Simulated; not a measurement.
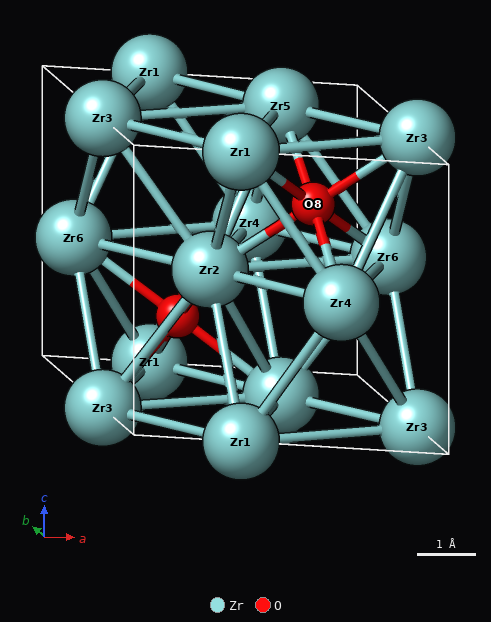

Figure 1. The structure (ball-and-stick view of the cell of the calculation, seen slightly off an axis; atoms are numbered from 1 in the order of the input). An atom can appear more than once, as a periodic image.

Zr3O: phonon calculation

The run: phonon calculation of Zr3O (P6₃22, 8 atoms in the cell). Method and program: DFT PBEsol, scalar-relativistic, plane waves, PAW, no spin polarisation.

The structure derives from an entry of the Crystallography Open Database. It belongs to a series of runs on one base structure; here: phonon dispersion, density of states and thermodynamics. Figures and captions count atoms from 1; the log counts them from 0 in places.

### Output
```
Warning: phonons: the dynamical matrix that this run interpolates holds no multipole term above the dipole-dipole one, and a site of this crystal is no centre of inversion, so its interpolated transverse optical and acoustic branches and sound speeds can stay off near Gamma, and the density of states and the thermodynamics with them. What a run solves at a wave vector of phonons.qpoints, Gamma apart, where the deck admits one, is free of this, and under fd what a larger phonons.supercell samples
band count auto-derived: 53 (N_el = 84.0; filled up to band 42; 51 by the electrons, moments and atoms)
Engine: dft, x86_64-unknown-linux-gnu
Pseudopotentials: kind: paw
Pseudopotential: Zr, paw, valence charge 12, recommended cutoff 420 eV (normal), Zr.paw
Pseudopotential: O, paw, valence charge 6, recommended cutoff 420 eV (normal), O.paw
Functional definition: PBEsol
  exchange = pbesol_x
  correlation = pbesol_c
Crystal: 8 atoms, lattice volume = 139.535 Å³
Basis set: ecut = 420 eV, 2777 PW (Γ), exchange–correlation on 80×80×72 points (8 copies of the dense FFT grid, shifted against one another)
Bands: 53, of which v1, the nominal top of the filled ones, is band 42 counted from 1 (41 counted from 0)
Symmetry: 12 space group operations
k-points: 35 of 288 (time reversal used)
Non-local potential: Zr, projectors of the file, l = 0: 3, l = 1: 2, l = 2: 2, l = 3: 2
Non-local potential: O, projectors of the file, l = 0: 2, l = 1: 2, l = 2: 1
PAW form: soft (Blöchl's): semilocal exchange-correlation on the pseudo side does not see the compensation charge
PAW frozen core: Zr, regenerated for the run's functional, and the local potential with it (the file was generated under x = pbe(κ = 0.804, μ = 0.2195149727645171), c = pbe(β = 0.06672455060314922))
PAW frozen core: O, regenerated for the run's functional, and the local potential with it (the file was generated under x = pbe(κ = 0.804, μ = 0.2195149727645171), c = pbe(β = 0.06672455060314922))
PAW one-centre angular grid: Zr, 590 points (default); XC on 64 Gauss nodes
PAW one-centre angular grid: O, 110 points (default); XC on 64 Gauss nodes
Initial density: superposition of atomic densities (neutral atoms: chi_scale 0, normalization atom), corrected by the library's trained network
Initial wavefunctions: pseudopotential atomic-orbital guess
Functional: x = pbesol(κ = 0.804, μ = 0.12345679012345678), c = pbesol(β = 0.046)
SCF iter   1: F=—  HF=-25900.387007 eV  |F-HF|=—  |Δ(HF+E_count)|=         —  Δρ=6.55e-3  dr2=5.44e-2  ethr=1.77e-3  ⟨swp⟩=5.4  Hψ=7192  notcnv=0
preconditioner: auto → Kerker (q_TF=auto, 2.507 Å⁻¹)  [metal: Δε(μ)=0.022 eV  Ē_g=5.288 eV  σ=0.150 eV  W_gap=0.04  n_scr=28 (ndim 8)  ℏωp=17.8 eV  f_vac=0.000  D(μ)=5.55/eV (n_scr^D=46)]
SCF iter   2: F=—  HF=-25900.377493 eV  |F-HF|=—  |Δ(HF+E_count)|=   9.51e-3  Δρ=3.23e-3  dr2=2.08e-2  ethr=6.48e-5  ⟨swp⟩=2.0  Hψ=2341  notcnv=0
SCF iter   3: F=—  HF=-25900.374075 eV  |F-HF|=—  |Δ(HF+E_count)|=   3.42e-3  Δρ=1.65e-3  dr2=4.46e-3  ethr=2.47e-5  ⟨swp⟩=2.0  Hψ=2349  notcnv=0
SCF iter   4: F=—  HF=-25900.373020 eV  |F-HF|=—  |Δ(HF+E_count)|=   1.06e-3  Δρ=3.38e-4  dr2=2.48e-4  ethr=5.31e-6  ⟨swp⟩=2.0  Hψ=2495  notcnv=0
SCF iter   5: F=—  HF=-25900.372957 eV  |F-HF|=—  |Δ(HF+E_count)|=   6.26e-5  Δρ=6.01e-5  dr2=3.67e-6  ethr=2.96e-7  ⟨swp⟩=3.0  Hψ=3695  notcnv=0
SCF iter   6: F=—  HF=-25900.372957 eV  |F-HF|=—  |Δ(HF+E_count)|=   6.94e-8  Δρ=1.79e-5  dr2=5.94e-7  ethr=4.37e-9  ⟨swp⟩=2.3  Hψ=2776  notcnv=0
SCF iter   7: F=—  HF=-25900.372957 eV  |F-HF|=—  |Δ(HF+E_count)|=   1.15e-7  Δρ=3.53e-6  dr2=1.68e-8  ethr=7.07e-10  ⟨swp⟩=2.0  Hψ=2403  notcnv=0
SCF iter   8: F=—  HF=-25900.372957 eV  |F-HF|=—  |Δ(HF+E_count)|=   2.35e-9  Δρ=4.98e-7  dr2=2.30e-10  ethr=2.00e-11  ⟨swp⟩=2.5  Hψ=3291  notcnv=0
SCF iter   9: F=-25900.372957 eV  HF=-25900.372957 eV  |F-HF|=1.09e-11  |Δ(HF+E_count)|=  3.27e-11  Δρ=8.92e-8  dr2=8.72e-12  ethr=1.00e-12  ⟨swp⟩=5.0  Hψ=8608  notcnv=0
SCF 1 converged in 9 iterations: F = -25900.372957 eV  dr2 = 8.72e-12
  greatest PAW one-centre occupation: 0.997 electrons in one spin orbital (limit 2), on the Zr atom at site 1 (counted from 0), in its partial waves of l = 0
Initial density: read from a saved state, or passed on in memory by an earlier SCF of this step, an earlier step, the calling program or the single point that the run made first
iter 1 solved again at ethr=1.59e-7 eV; its pass at ethr=3.10e-3 eV (dr2=1.34e-4 eV) is discarded
SCF iter   1: F=—  HF=-25900.372959 eV  |F-HF|=—  |Δ(HF+E_count)|=         —  Δρ=1.96e-7  dr2=4.92e-11  ethr=1.59e-7  ⟨swp⟩=3.0  Hψ=12274  notcnv=0
eigensolver tolerance schedule: the retry pair's looser diagonalisation over-reported the residual by 2718202.16 of it (diagonalisation noise at an unbounded share of the residual, at the tolerance the schedule requests for it); recorded, not acted on — ethr = c·dr2/N_el stays at c = 1.0e-1
preconditioner: auto → Kerker (q_TF=auto, 2.507 Å⁻¹)  [metal: Δε(μ)=0.018 eV  Ē_g=5.284 eV  σ=0.150 eV  W_gap=0.03  n_scr=28 (ndim 8)  ℏωp=17.8 eV  f_vac=0.000  D(μ)=5.60/eV (n_scr^D=46)]
SCF iter   2: F=—  HF=-25900.372957 eV  |F-HF|=—  |Δ(HF+E_count)|=   1.54e-6  Δρ=9.73e-8  dr2=1.20e-11  ethr=1.00e-12  ⟨swp⟩=3.4  Hψ=4842  notcnv=0
SCF iter   3: F=-25900.372957 eV  HF=-25900.372957 eV  |F-HF|=3.64e-12  |Δ(HF+E_count)|=  1.09e-11  Δρ=6.89e-8  dr2=6.14e-12  ethr=1.00e-12  ⟨swp⟩=5.5  Hψ=4320  notcnv=0
SCF 2 converged in 3 iterations: F = -25900.372957 eV  dr2 = 6.14e-12
  greatest PAW one-centre occupation: 0.997 electrons in one spin orbital (limit 2), on the Zr atom at site 5 (counted from 0), in its partial waves of l = 0
phonons: the bands overlap, so this run is a metal and interpolates without the dipole-dipole term. If the crystal is really an insulator or semiconductor, its LO-TO splitting is missing
NSCF: frozen V_eff on 35 k-points
NSCF: frozen V_eff on 148 k-points
DFPT response loops at q = (0, 0, 0) (fractional): preconditioner auto → Kerker (q_TF=auto, 2.507 Å⁻¹) (partly filled bands, converged f_vac=0.000); β = 1.00, the filter's whole step (`scf.mixing.beta` (0.50) is not read by the response loops under this deck's `scf.mixing.preconditioner`; to damp them name `kerker` or `kerker_dos`, under which they read `scf.mixing.beta`, and type it under 1.00, their step now; both keys bind the ground state too); Broyden in place of MSR1
NSCF: frozen V_eff on 296 k-points
DFPT response loops at q = (0, 0, -0.5) (fractional): mixed as the last ones told, above
NSCF: frozen V_eff on 296 k-points
DFPT response loops at q = (0, -0.5, 0) (fractional): mixed as the last ones told, above
NSCF: frozen V_eff on 296 k-points
DFPT response loops at q = (0, -0.5, -0.5) (fractional): mixed as the last ones told, above
SCF converged after 9 iterations
Free energy (F): -25900.372957 eV
Harris-Foulkes:  -25900.372957 eV  (|F-HF|=1.09e-11)
Internal energy: -25899.956702 eV  (E = F + TS)
E sigma→0 (E₀):  -25900.164829 eV
Entropy (-TS):   -0.416255 eV (-52.032 meV/atom)
Fermi energy:    15.091545 eV
--- Per-component energies (eV) ---
  E_band       = -470.045614
  E_kinetic    = 2358.450358
  E_local      = -4295.297269  (includes V_loc(G=0)·N_el)
  E_nonlocal   = 584.909024
  E_hartree    = 1388.877205
  E_xc         = -1112.989672
  E_vxc        = -1335.211149  (∫ρ·V_xc dr)
  E_paw        = -17705.161851  (= ΣΔE_a)
  E_vpaw       = -560.655993  (= ΣTr[D̂ρ^β])
  E_aug_tail   = 0.004999  (compensation charges beyond the density's cutoff)
  E_ewald      = -7119.814394
  E_core_change = 1.064898  (= ΣΔE_core)
  E_smearing   = -0.416255  (= −TS)
  E_closure    = -0.000000  (closes the sum)
  Σ components = -25900.372957   (vs F -25900.372957, Δ=0.00e0)
--- Band table (eV; the first three rows and the last of 35) ---
  k-point 0: bands = ["-33.6431", "-33.4771", "-33.4604", "-33.4604", "-33.4436", "-33.4436", "-12.8409", "-12.0075", "-11.9624", "-11.8461", "-11.8461", "-11.8300", "-11.8300", "-11.7864", "-11.6252", "-11.6252", "-11.5469", "-11.5469", "-11.5263", "-11.3005", "-11.3005", "-11.1784", "-11.1784", "-11.1694", "-5.5774", "-4.5058", "7.6907", "8.1960", "8.1960", "8.3633", "8.3633", "8.7439", "10.4092", "13.3640", "13.5665", "13.6200", "13.7160", "13.7160", "14.0997", "14.0997", "15.2447", "15.7577", "15.7577", "15.8017", "15.9388", "15.9388", "16.3992", "16.3992", "17.0221", "17.0221", "17.7557", "17.7834", "18.5844"]
  k-point 1: bands = ["-33.6369", "-33.4835", "-33.4606", "-33.4589", "-33.4451", "-33.4433", "-12.8028", "-11.9840", "-11.9682", "-11.9679", "-11.9368", "-11.8025", "-11.7879", "-11.7723", "-11.6809", "-11.5768", "-11.5405", "-11.5104", "-11.4592", "-11.2942", "-11.2932", "-11.2137", "-11.1857", "-11.1793", "-5.5272", "-4.5393", "7.7179", "7.9177", "8.0453", "8.4693", "8.6561", "8.6673", "10.5843", "13.3310", "13.6270", "13.6626", "13.6738", "13.9064", "13.9691", "14.2852", "15.1777", "15.5488", "15.6386", "15.6626", "15.7140", "16.0338", "16.4219", "16.6050", "17.1745", "17.2198", "17.6572", "17.8332", "17.9631"]
  k-point 2: bands = ["-33.6192", "-33.5018", "-33.4594", "-33.4563", "-33.4476", "-33.4444", "-12.6939", "-12.0687", "-12.0409", "-12.0206", "-11.9154", "-11.8460", "-11.8393", "-11.8132", "-11.5826", "-11.5803", "-11.5226", "-11.4065", "-11.3798", "-11.3320", "-11.2745", "-11.2733", "-11.2001", "-11.1875", "-5.3896", "-4.6373", "7.6794", "7.7623", "7.7976", "8.4910", "8.7013", "8.8689", "11.0465", "13.2513", "13.6301", "13.8131", "13.8417", "13.8798", "14.1826", "14.5218", "15.0140", "15.2626", "15.4118", "15.4694", "15.4896", "15.7234", "16.4362", "17.0505", "17.2679", "17.3388", "17.6771", "17.7820", "18.0426"]
  k-point 34: bands = ["-33.4971", "-33.4971", "-33.4911", "-33.4911", "-33.4773", "-33.4773", "-12.4998", "-12.4998", "-11.9742", "-11.9742", "-11.9409", "-11.9409", "-11.6412", "-11.6412", "-11.5161", "-11.5161", "-11.3915", "-11.3915", "-11.3568", "-11.3568", "-11.3403", "-11.3403", "-11.3273", "-11.3273", "-5.0179", "-5.0179", "8.0870", "8.0870", "8.1632", "8.1632", "8.3912", "8.3912", "12.6372", "12.6372", "13.0381", "13.0381", "14.0148", "14.0148", "14.0907", "14.0907", "14.4426", "14.4426", "15.3095", "15.3095", "16.3280", "16.3280", "17.0763", "17.0763", "17.2964", "17.2964", "18.2671", "18.2671", "18.6072"]
--- Phonons (Γ-DFPT): 5 representative perturbations + reference (Σ response iterations 16) ---
  ASR residual: 9.009e-4 → 0.000e0 eV/Å²; symmetrization residual: 1.796e-6 eV/Å²
  ASR residual per site (eV/Å²): 9.01e-4 8.91e-4 8.91e-4 9.01e-4 8.91e-4 8.91e-4 1.65e-4 1.65e-4
  Γ frequencies (cm⁻¹): 0.00 0.00 0.00 100.10 100.10 156.00 156.00 164.84 164.84 169.67 181.18 181.18 182.21 182.21 191.51 202.25 205.05 264.45 418.11 418.11 438.05 439.96 443.75 443.75
--- Phonons (arbitrary-q DFPT): 4 irreducible q on the 2×2×2 mesh ---
  q = [0.0000, 0.0000, 0.0000] (star 1, of the zone-centre solve; hermiticity 3.03e-7, symmetrization 1.22e-8): -0.00 -0.00 -0.00 100.10 100.10 156.00 156.00 164.84 164.84 169.67 181.18 181.18 182.21 182.21 191.51 202.25 205.05 264.45 418.11 418.11 438.05 439.96 443.75 443.75
  q = [0.0000, 0.0000, -0.5000] (star 1, 5 solved perturbations in 400 linear systems a pass and spin channel, the states on 148 of 288 k-point pairs; hermiticity 4.04e-7, symmetrization 2.09e-7): 80.69 80.69 91.23 91.23 127.52 127.52 156.22 156.22 166.57 166.57 185.81 185.81 191.14 191.14 213.64 213.64 232.00 232.00 423.68 423.68 442.76 442.76 447.43 447.43
  q = [0.0000, -0.5000, 0.0000] (star 3, 9 solved perturbations in 978 linear systems a pass and spin channel, the states on 148 of 288 k-point pairs; hermiticity 4.54e-7, symmetrization 4.66e-11): 79.32 92.12 93.51 106.28 120.82 129.85 153.89 161.17 163.14 165.58 170.49 175.88 184.32 195.87 198.76 200.14 202.79 235.07 423.01 426.45 432.09 437.71 438.86 438.91
  q = [0.0000, -0.5000, -0.5000] (star 3, 9 solved perturbations in 978 linear systems a pass and spin channel, the states on 148 of 288 k-point pairs; hermiticity 6.29e-6, symmetrization 1.51e-6): 102.96 102.96 119.83 119.83 139.05 139.05 152.86 152.86 156.34 156.34 166.15 166.15 190.66 190.66 196.64 196.64 235.98 235.98 428.77 428.77 440.36 440.36 443.25 443.25
  sum rule: each row above includes the acoustic sum rule's correction from the zone centre's row sums; it moved no ω² by more than (1.68 cm⁻¹)²
  mesh force constants: q→R imaginary residual 1.68e-17; ASR residual 9.009e-4 → 0.000e0 eV/Å²; symmetrization residual 1.066e-14 eV/Å²
  interpolated dispersion: 75 rows × 24 modes
  density of states and harmonic sums: on the 14×14×12 q-mesh, interpolated from the force constants of a 2×2×2 supercell (no non-analytic term)
  largest difference from the sums on the solved wave vectors: F 8.92e-2 eV, S 1.21e-4 and C_V 3.22e-5 eV/K
  zero-point energy: 0.339047 eV/cell   skipped modes (ω ≤ 0): 3   left out of the sums: 5.31e-5 of the cell's modes: C_V's classical limit lies that fraction below 3 k_B per atom; for a crystal, a wire or a layer, F and S can be off by more, and a phonons.interpolated_qmesh denser along its periods is the remedy for the sampling
```

### File phthermo.tsv
```
# format = dft-phthermo/1
# interpolated_qmesh = 14 14 12
# force_constants_supercell = 2 2 2
# non_analytic_term = not included (the non-analytic LO-TO correction is not applied to the interpolated dynamical matrix; polar crystals: no LO-TO splitting at GAMMA, and LO and other optical branches, acoustic branches and sound speeds, and with them the density of states and the thermodynamics, can be off between the wave vectors that the force constants were sampled on, most near GAMMA; a larger extent of the force constants narrows that region and is not shown to mend the acoustic slopes)
# zero_point_energy_ev = 3.3904706865e-1
# n_skipped_modes = 3
# share_of_modes_left_out = 5.3146258503e-5
# rigid_motions_known_by = geometry
# t_k	f_vib_ev	s_ev_per_k	c_v_ev_per_k
0.0000	3.3904706865e-1	0.0000000000e0	0.0000000000e0
100.0000	3.1687713623e-1	6.6321011576e-4	1.0566754733e-3
200.0000	2.0136189098e-1	1.6046142036e-3	1.6259603837e-3
300.0000	3.9523793390e-3	2.3102035599e-3	1.8372216376e-3
400.0000	-2.5528834418e-1	2.8530271884e-3	1.9296743617e-3
500.0000	-5.6312324573e-1	3.2892042634e-3	1.9767062333e-3
600.0000	-9.1070296090e-1	3.6521785199e-3	2.0035146406e-3
700.0000	-1.2918070845e0	3.9623638556e-3	2.0201342153e-3
800.0000	-1.7018579622e0	4.2328789373e-3	2.0311106139e-3
900.0000	-2.1373583885e0	4.4725745646e-3	2.0387241999e-3
1000.0000	-2.5955548590e0	4.6876746680e-3	2.0442148391e-3
```

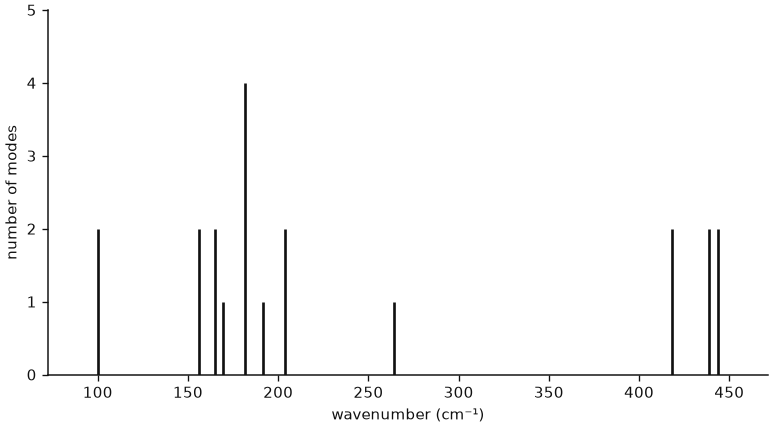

Figure 2. Optical phonons at the zone centre (no LO–TO term); neighbouring modes closer than 3 cm⁻¹ are counted in one stick. 21 modes from 100 to 444 cm⁻¹, none imaginary.

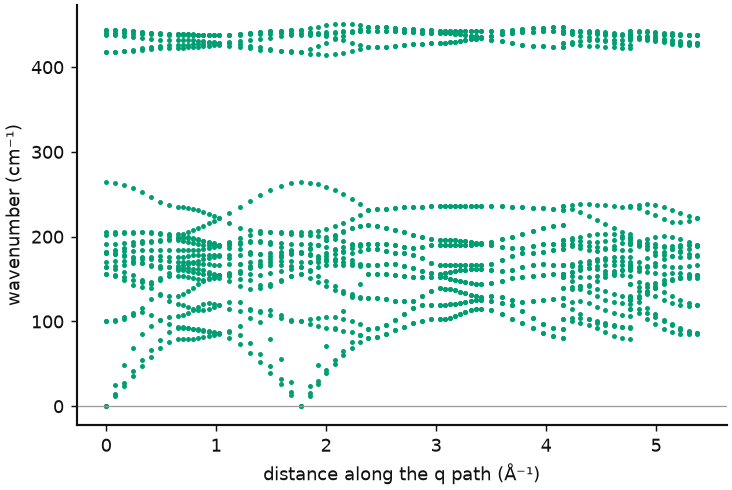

Figure 3. Phonon frequencies along the path of the input (imaginary ones negative). The highest is 451 cm⁻¹; no branch is clearly imaginary on this path.

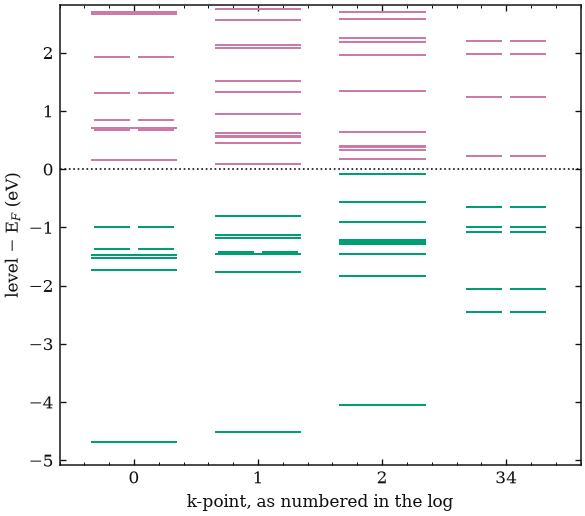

Figure 4. Kohn–Sham levels near the Fermi level (dotted) at the few k-points that the log prints; levels within 0.02 eV of each other stand side by side. The system is metallic on the full mesh.

The run was set up as follows.

### The input
```yaml
crystal:
  lattice:
    - [5.5835012637, 0.0, 0.0]
    - [-2.7917506319, 4.8354539364, 0.0]
    - [0.0, 0.0, 5.1681962456]
  atoms:
    - { symbol: Zr, position: [0.340592471, 0.0, 0.0] }
    - { symbol: Zr, position: [0.340592471, 0.340592471, 0.5] }
    - { symbol: Zr, position: [0.0, 0.340592471, 0.0] }
    - { symbol: Zr, position: [0.659407529, 0.0, 0.5] }
    - { symbol: Zr, position: [0.659407529, 0.659407529, 0.0] }
    - { symbol: Zr, position: [0.0, 0.659407529, 0.5] }
    - { symbol: O, position: [0.3333333333, 0.6666666667, 0.25] }
    - { symbol: O, position: [0.6666666667, 0.3333333333, 0.75] }
basis:
  ecutwfc: 420
kpoints:
  mp_grid: { grid: [6, 6, 8] }
hamiltonian:
  xc: pbesol
scf:
  occupations: { method: fermi_dirac, width: 0.15 }
output:
  eigenvalues: true
phonons:
  method: dfpt
  eigenvectors: true
  qmesh: [2, 2, 2]
  temperatures: { t_max: 1000, t_step: 100 }
  qpath:
    path:
      - [[0.0, 0.0, 0.0], [0.5, 0.0, 0.0], [0.33333333, 0.33333333, 0.0], [0.0, 0.0, 0.0], [0.0, 0.0, 0.5], [0.5, 0.0, 0.5], [0.33333333, 0.33333333, 0.5], [0.0, 0.0, 0.5]]
      - [[0.5, 0.0, 0.5], [0.5, 0.0, 0.0]]
      - [[0.33333333, 0.33333333, 0.5], [0.33333333, 0.33333333, 0.0]]
    npoints: 8
```

Launch command:
```bash
dft run input.yaml --threads 4 --pin off --max-ram 12288MiB --backend cpu --events-out ev --progress --plain --runs-dir out
```

### Summary

```json
{"quantity": "outcome", "value": "converged"}
{"quantity": "space group (tolerance 0.01 Å)", "value": "P6₃22 (182)"}
{"quantity": "electrons treated", "value": "84"}
{"quantity": "free energy", "value": "−25900.3730 eV"}
{"quantity": "Fermi energy", "value": "15.092 eV"}
{"quantity": "gap on the k-point mesh", "value": "none (metallic)"}
{"quantity": "hardware", "value": "4 threads of Intel Xeon (Granite Rapids), 32 GiB of memory available, shared host"}
{"quantity": "wall time", "value": "5.9 min (CPU time 23 min)"}
{"quantity": "peak memory", "value": "3.1 GiB"}
```

Results for this metal are sensitive to the k-point mesh.
